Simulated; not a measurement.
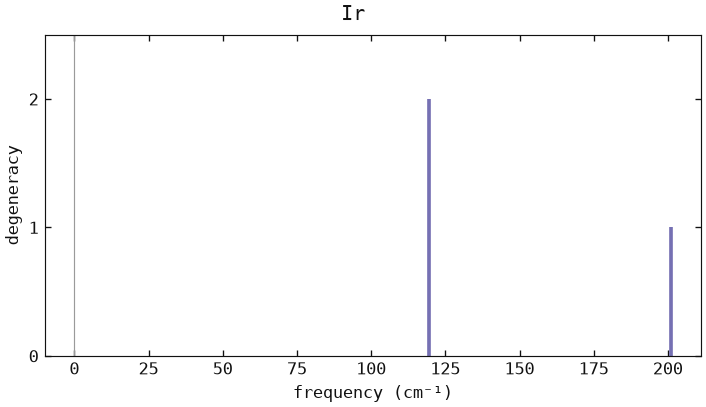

The picture above shows the zone-centre optical phonon frequencies (the three acoustic modes are left out) for Ir, space group P6_3/mmc (No. 194).

Structure:
```xyz
2
Lattice="2.7323 0.0000 0.0000 -1.3662 2.3663 0.0000 0.0000 0.0000 4.4278" Properties=species:S:1:pos:R:3 pbc="T T T"
Ir    1.3662    0.7888    3.3209
Ir    0.0000    1.5775    1.1070
```

Calculation: harmonic phonon frequencies at the zone centre with atoms at rest in the given cell, without the long-range term of polar modes, the three translations left out, imaginary frequencies are negative; plane waves with PAW datasets, Γ-centred k mesh. Level: PBE, no spin polarisation.

- wave cutoff: 420 eV
- k mesh: 18×18×10
- occupations: Fermi–Dirac
- smearing width: 0.15 eV
- pressure: 7 GPa
- phonon method: linear response

Question: What do the frequencies say about stability?

Answer: No frequency is imaginary, so the structure is stable to these displacements (zone-boundary modes weren't tested here).

Question: What is the highest frequency?

Answer: The highest mode lies at 201.2 cm⁻¹.

Question: List the optical modes with their degeneracies.

Answer: 119.6 (×2), 201.2 cm⁻¹.

Note: metal sensitive to the k mesh.

The PBE phonon run behind this took 1.7 min (wall time) on one thread of AMD EPYC 7R43 (Zen 3), with a peak memory of 1.2 GiB. Launch command: `dft run input.yaml --threads 1 --pin off --max-ram 3072MiB --backend cpu --events-out ev --progress --plain --runs-dir out`. The host was shared, and the program was a development build.
